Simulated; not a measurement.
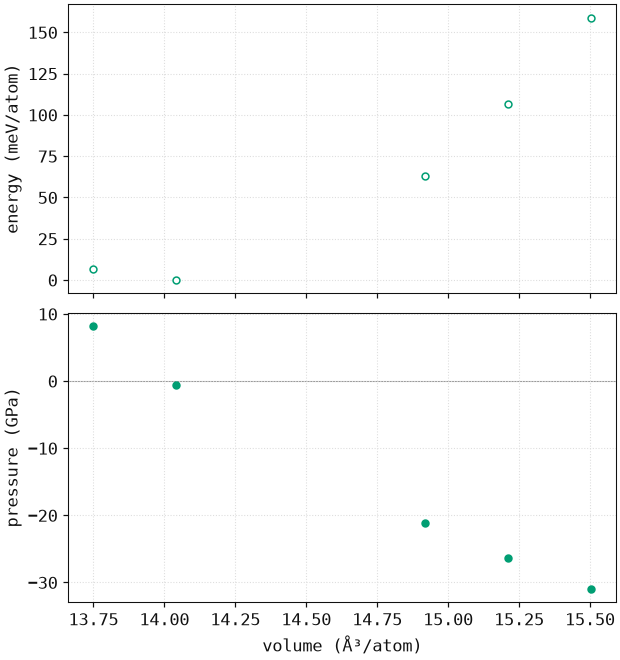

The picture above shows the energy and pressure against volume for Ir, space group P6_3/mmc (No. 194).

Cell as given: a = 2.751 Å, b = 2.751 Å, c = 4.462 Å, α = 90.00°, β = 90.00°, γ = 120.00°; 2 atoms.

Computed with an electronic-structure code: plane-wave DFT, no spin polarisation; energies at scaled volumes of the given cell, shape and fractions fixed, counted from the fit's minimum, third-order Birch-Murnaghan fit. Level: HSE06.

- k mesh: 6×6×4
- occupations: Fermi–Dirac
- smearing width: 0.05 eV
- potentials: built-in PAW
- wave cutoff: 420 eV
- density cutoff: 1680 eV

The points at volume 14.33 Å³/atom and 14.63 Å³/atom are left out of the plot. What values does the calculation give there?

```
volume (Å³/atom)  energy (meV/atom)  pressure (GPa)
           14.33                  8           -8.32
           14.63                 30          -15.12
```

Keep in mind: coarse k mesh; the atomic fractions, and in a volume scan the shape, are frozen while scaling, which makes layered, chain and framework solids too stiff.

Cost: a run of the HSE06 equation of state behind this (2 atoms in its input) took 73 s of wall time on 2 threads of AMD EPYC 7R13 (Zen 3). The host was shared, so the time is rough. The program was a development build.
